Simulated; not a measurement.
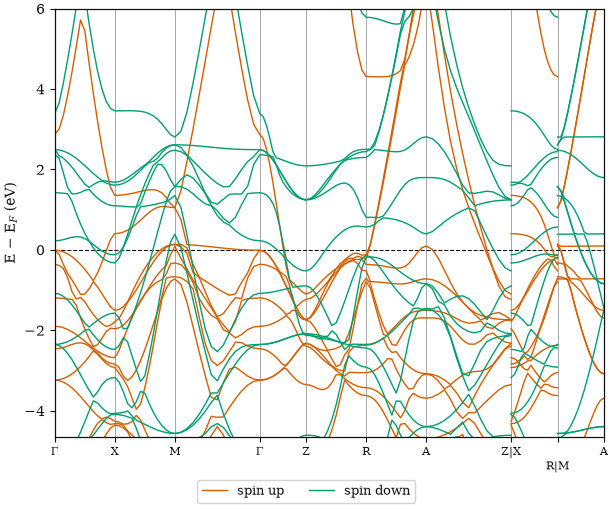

Band structure. Energies are counted from the Fermi level.

Question: What lattice type does the k path imply?

Answer: A primitive tetragonal lattice: the path Γ–X–M–Γ–Z–R–A–Z|X–R|M–A runs through the special points of its Brillouin zone.

Input of the run:

```yaml
crystal:
  lattice:
    - [2.83, 0.0, 0.0]
    - [0.0, 2.83, 0.0]
    - [0.0, 0.0, 3.66]
  atoms:
    - { symbol: Pt, position: [0.5, 0.5, 0.5] }
    - { symbol: Mn, position: [0.0, 0.0, 0.0], spin: 4.0 }
hamiltonian:
  xc: lda
  pseudopotentials: { kind: paw }
magnetization:
  spin_polarized: true
kpoints:
  mp_grid: { grid: [9, 9, 7] }
  band_path:
    path:
      - [[0.0, 0.0, 0.0], [0.0, 0.5, 0.0], [0.5, 0.5, 0.0], [0.0, 0.0, 0.0], [0.0, 0.0, 0.5], [0.0, 0.5, 0.5], [0.5, 0.5, 0.5], [0.0, 0.0, 0.5]]
      - [[0.0, 0.5, 0.0], [0.0, 0.5, 0.5]]
      - [[0.5, 0.5, 0.0], [0.5, 0.5, 0.5]]
    npoints: 14
scf:
  occupations: { method: fermi_dirac, width: 0.05 }
  n_extra_bands: 6
output:
  forces: true
  stress: true
  eigenvalues: true
  fatbands: false
```

System: MnPt, space group P4/mmm, 2 atoms in the cell.

Level of theory: LDA, built-in PAW, collinear spin, ferromagnetic start, no spin-orbit coupling, 9×9×7 k mesh, 420 eV cutoff, Fermi-Dirac smearing of 0.05 eV.

Question: Metal, semiconductor or insulator?

Answer: A metal: bands cross the Fermi level along this path.

The run ends ferromagnetic, with 4.01 μB a cell. Spin-orbit coupling is left out, which matters for Pt. The magnetic state is the one that this start led to; another may lie lower. The PAW data sets were made with another functional. The cell is at −11 GPa in this functional. Bands are joined in order of energy, so crossings between the computed points show as kinks or gaps.

A run of the LDA band structure behind this (2 atoms in its input) took 10 s on one thread of Intel Xeon at 2.3 GHz, with a peak memory of 0.42 GiB. The command was `dft run input.yaml --threads 1 --pin off --max-ram 3584MiB --backend cpu --events-out ev --progress --plain --runs-dir out`. The host was shared, and the program was a development build.
